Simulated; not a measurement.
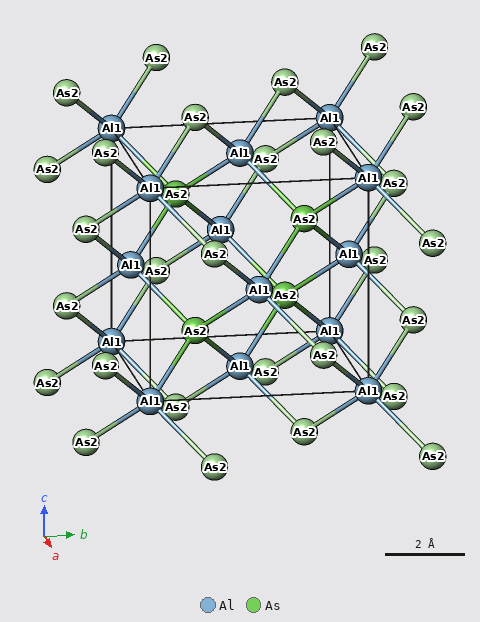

Fig. 1: The input geometry (ball-and-stick view of the cell 4 times as large as that of the calculation, set on its symmetry axes, seen slightly off an axis; neighbours outside the cell are drawn fainter; atoms are numbered from 1 in the order of the input). An atom can appear more than once, as a periodic image. Near neighbours in the periodic cell (some may lie outside the picture): Al has 4 As at 2.46 Å; As has 4 Al at 2.46 Å.

**GW calculation, with input and output: AlAs**

The run: GW calculation of AlAs (F-43m, 2 atoms in the cell). Method and program: DFT, LDA, plane waves, PAW, no spin polarisation.

The structure derives from an entry of the Crystallography Open Database. Some settings of this run were made unusual or wrong on purpose. The geometry comes from this level: r2SCAN. Figures and captions count atoms from 1; the log counts them from 0 in places.

**Input file**
```yaml
crystal:
  lattice:
    - [0.0, 2.8389251756, 2.8389251756]
    - [2.8389251756, 0.0, 2.8389251756]
    - [2.8389251756, 2.8389251756, 0.0]
  atoms:
    - { symbol: Al, position: [0.0, 0.0, 0.0] }
    - { symbol: As, position: [0.25, 0.25, 0.25] }
kpoints:
  mp_grid: { grid: [4, 4, 4] }
hamiltonian:
  xc: lda
scf:
  occupations: { method: fixed }
gw:
  n_empty_bands: 8
  ecut_chi: 80
  qp_bands: [v1, c1]
  qp_kpoints: band_edges
  screening: { model: contour_deformation }
```

Machine: 4 threads of Arm Neoverse V1, 112 GiB of memory available, shared host.

Run as:
```bash
dft run input.yaml --threads 4 --pin off --max-ram 3686MiB --backend cpu --events-out ev --progress --plain --runs-dir out
```

**The program's output**
```
Engine: dft, aarch64-unknown-linux-gnu
Pseudopotentials: kind: paw
Pseudopotential: Al, paw, valence charge 3, recommended cutoff 420 eV (normal), Al.paw
Pseudopotential: As, paw, valence charge 15, recommended cutoff 420 eV (normal), As.paw
Functional definition: SPW92
  exchange = slater_x
  correlation = pw_c
Crystal: 2 atoms, lattice volume = 45.761 Å³
Basis set: ecut = 420 eV, 893 PW (Γ)
Bands: 13, of which v1, the nominal top of the filled ones, is band 9 counted from 1 (8 counted from 0)
Symmetry: 24 space group operations
Space group: F-43m (ITA 216), of the structure as read, at distance tolerance 3.6e-5 Å
k-points: 8 of 64 (time reversal used)
Non-local potential: Al, projectors of the file, l = 0: 2, l = 1: 2, l = 2: 1
Non-local potential: As, projectors of the file, l = 0: 2, l = 1: 2, l = 2: 3, l = 3: 1
PAW form: soft (Blöchl's): semilocal exchange-correlation on the pseudo side does not see the compensation charge
PAW frozen core: Al, regenerated for the run's functional, and the local potential with it (the file was generated under x = pbe(κ = 0.804, μ = 0.2195149727645171), c = pbe(β = 0.06672455060314922))
PAW frozen core: As, regenerated for the run's functional, and the local potential with it (the file was generated under x = pbe(κ = 0.804, μ = 0.2195149727645171), c = pbe(β = 0.06672455060314922))
PAW one-centre angular grid: Al, 110 points (default); XC on 64 Gauss nodes
PAW one-centre angular grid: As, 590 points (default); XC on 64 Gauss nodes
Initial density: superposition of atomic densities (neutral atoms: chi_scale 0, normalization atom), corrected by the library's trained network
Initial wavefunctions: pseudopotential atomic-orbital guess
Functional: x = slater, c = lda
SCF iter   1: F=—  HF=-5287.363245 eV  |F-HF|=—  |Δ(HF+E_count)|=         —  Δρ=3.65e-3  dr2=3.29e-3  ethr=1.77e-3  ⟨swp⟩=4.8  Hψ=537  notcnv=0  defer=12
preconditioner: auto → none  [insulator: Δε(μ)=1.355 eV  Ē_g=9.731 eV  n_scr=14 (ndim 8)  ℏωp=15.5 eV  f_vac=0.006  ε∞_Penn≈3.5]
SCF iter   2: F=—  HF=-5287.361866 eV  |F-HF|=—  |Δ(HF+E_count)|=   1.38e-3  Δρ=1.56e-3  dr2=4.64e-4  ethr=1.83e-5  ⟨swp⟩=2.1  Hψ=200  notcnv=0  defer=12
SCF iter   3: F=—  HF=-5287.361773 eV  |F-HF|=—  |Δ(HF+E_count)|=   9.21e-5  Δρ=4.06e-4  dr2=7.69e-5  ethr=2.58e-6  ⟨swp⟩=2.0  Hψ=196  notcnv=0  defer=12
SCF iter   4: F=—  HF=-5287.361726 eV  |F-HF|=—  |Δ(HF+E_count)|=   4.74e-5  Δρ=1.00e-4  dr2=3.04e-6  ethr=4.27e-7  ⟨swp⟩=2.0  Hψ=188  notcnv=0  defer=8
SCF iter   5: F=—  HF=-5287.361726 eV  |F-HF|=—  |Δ(HF+E_count)|=   1.92e-7  Δρ=1.09e-5  dr2=4.43e-8  ethr=1.69e-8  ⟨swp⟩=2.0  Hψ=144  notcnv=0  defer=8
SCF iter   6: F=-5287.361726 eV  HF=-5287.361726 eV  |F-HF|=2.57e-9  |Δ(HF+E_count)|=   7.71e-8  Δρ=2.62e-6  dr2=1.66e-9  ethr=2.46e-10  ⟨swp⟩=5.1  Hψ=477  notcnv=0
SCF 1 converged in 6 iterations: F = -5287.361726 eV  dr2 = 1.66e-9
  greatest PAW one-centre occupation: 0.999 electrons in one spin orbital (limit 2), on the As atom at site 1 (counted from 0), in its partial waves of l = 2
```

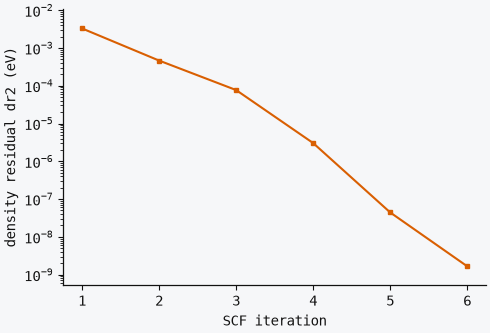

Fig. 2: Convergence of the self-consistent field: density residual dr2 against the SCF iteration. The residual falls at every step.

```
NSCF: frozen V_eff on 8 k-points
G₀W₀ screening: q 1/8
G₀W₀ screening: q 2/8 (q-point 5)
G₀W₀ screening: q 3/8 (q-point 6)
G₀W₀ screening: q 4/8 (q-point 2)
G₀W₀ screening: q 5/8 (q-point 4)
G₀W₀ screening: q 6/8 (q-point 8)
G₀W₀ screening: q 7/8 (q-point 3)
G₀W₀ screening: q 8/8 (q-point 7)
G₀W₀ self-energy: k 1/5
G₀W₀ self-energy: k 2/5
G₀W₀ self-energy: k 3/5
G₀W₀ self-energy: k 4/5
G₀W₀ self-energy: k 5/5
NSCF: frozen V_eff on 1 k-points
SCF converged after 6 iterations
Free energy (F): -5287.361726 eV
Harris-Foulkes:  -5287.361726 eV  (|F-HF|=2.57e-9)
Internal energy: -5287.361726 eV  (E = F + TS)
E sigma→0 (E₀):  -5287.361726 eV
Fermi energy:    6.065063 eV
--- Per-component energies (eV) ---
  E_band       = -272.802823
  E_kinetic    = 127.475645
  E_local      = -2130.822631  (includes V_loc(G=0)·N_el)
  E_nonlocal   = -654.204131
  E_hartree    = 1135.891977
  E_xc         = -118.309085
  E_vxc        = -108.964468  (∫ρ·V_xc dr)
  E_paw        = -2197.561713  (= ΣΔE_a)
  E_vpaw       = 221.928797  (= ΣTr[D̂ρ^β])
  E_aug_tail   = 0.000006  (compensation charges beyond the density's cutoff)
  E_ewald      = -1451.962742
  E_core_change = 2.130947  (= ΣΔE_core)
  E_smearing   = -0.000000  (= −TS)
  E_closure    = -0.000000  (closes the sum)
  Σ components = -5287.361726   (vs F -5287.361726, Δ=0.00e0)
--- Band table (eV; the first three rows and the last of 8) ---
  k-point 0: bands = ["-28.4110", "-28.4110", "-28.4110", "-28.4004", "-28.4004", "-5.7974", "6.0651", "6.0651", "6.0651", "7.8270", "10.2832", "10.2832", "10.2832"]
  k-point 1: bands = ["-28.4108", "-28.4105", "-28.4105", "-28.4004", "-28.4004", "-5.2294", "2.6531", "5.5898", "5.5898", "8.4946", "10.9010", "10.9010", "12.3193"]
  k-point 2: bands = ["-28.4107", "-28.4101", "-28.4101", "-28.4003", "-28.4003", "-4.4052", "0.4993", "5.2472", "5.2472", "8.0222", "10.6778", "10.6778", "13.6081"]
  k-point 7: bands = ["-28.4107", "-28.4102", "-28.4092", "-28.4006", "-28.3999", "-3.8388", "0.9775", "2.8946", "3.2475", "10.2905", "11.5699", "11.6216", "12.0110"]
--- G₀W₀: contour deformation, 6 samples at zero and on the imaginary axis and 2 off it, 64 q-points, 8 empty bands' worth ---
  eigenvalues of the whole cell's RPA ε∞ on this k-mesh (on a slab, of 1 + 4πα/V) = 16.2261, 16.2261, 16.2261; static W/v taken at q = 0 is 0.061629
  bands read: the sum over 17 bands ends inside a degenerate multiplet in 3 slots, whose members it reads at an even weight; the widest, k=0: bands 17 to 19 (counted from 1) at 1/3 each
  gw.qp_kpoints: band_edges: 5 of 8 stored k-points solved, in 1 pass; an edge of the gap read off the rows below is read off those points alone
    valence top: of the k-points left out ik 5 came nearest to being solved in a further pass, in band 9 (counted from 1, as in the quasiparticle table): it holds the edge there only if its correction is more favourable than any solved in that band by at least 0.892 eV; those differ by 0.356 eV
    conduction bottom: of the k-points left out ik 3 came nearest to being solved in a further pass, in band 10 (counted from 1, as in the quasiparticle table): it holds the edge there only if its correction is more favourable than any solved in that band by at least 1.150 eV; those differ by 0.614 eV
    ik  band        ε_KS         Σx   Σc(E_QP)       V_xc       Z   E_QP_lin       E_QP  E_QP is
     0     9      6.0651   -15.9754     2.4541   -14.2176  0.7808     6.7557     6.7614  root
     0    10      7.8270    -9.4146    -3.2105   -14.2395  0.7886     9.5133     9.4414  root
     1     9      5.5898   -15.7934     2.5023   -13.9018  0.7755     6.1959     6.2005  root
     1    10      8.4946    -7.8858    -3.2190   -12.5389  0.7871     9.9750     9.9287  root
     2     9      5.2472   -15.8375     2.6115   -13.7762  0.7711     5.7933     5.7974  root
     2    10      8.0222    -7.8286    -3.1099   -12.3184  0.7899     9.4403     9.4020  root
     4     9      4.4616   -15.4756     2.7491   -13.1484  0.7609     4.8807     4.8835  root
     4    10      8.5118    -5.9724    -3.1708   -10.3153  0.7915     9.7103     9.6840  root
     6     9      3.9068   -15.4421     2.9276   -12.8552  0.7515     4.2454     4.2476  root
     6    10      7.3932    -5.3483    -3.0410    -9.3893  0.7959     8.4089     8.3931  root
```

**Outcome**

- outcome: converged
- space group (tolerance 0.01 Å): F-43m (216)
- electrons treated: 18
- free energy: −5287.3617 eV
- Fermi energy: 6.065 eV
- gap on the k-point mesh: 1.33 eV
- quasiparticle gap on the mesh: 1.63 eV
- wall time: 1.5 s (CPU time 4 s)
- peak memory: 0.28 GiB

**Diagnosis**

Some settings of this run were drawn to be unusual or wrong. It converged; results that depend on the unusual settings are not reference values. The GW levels are not extrapolated in basis or mesh.
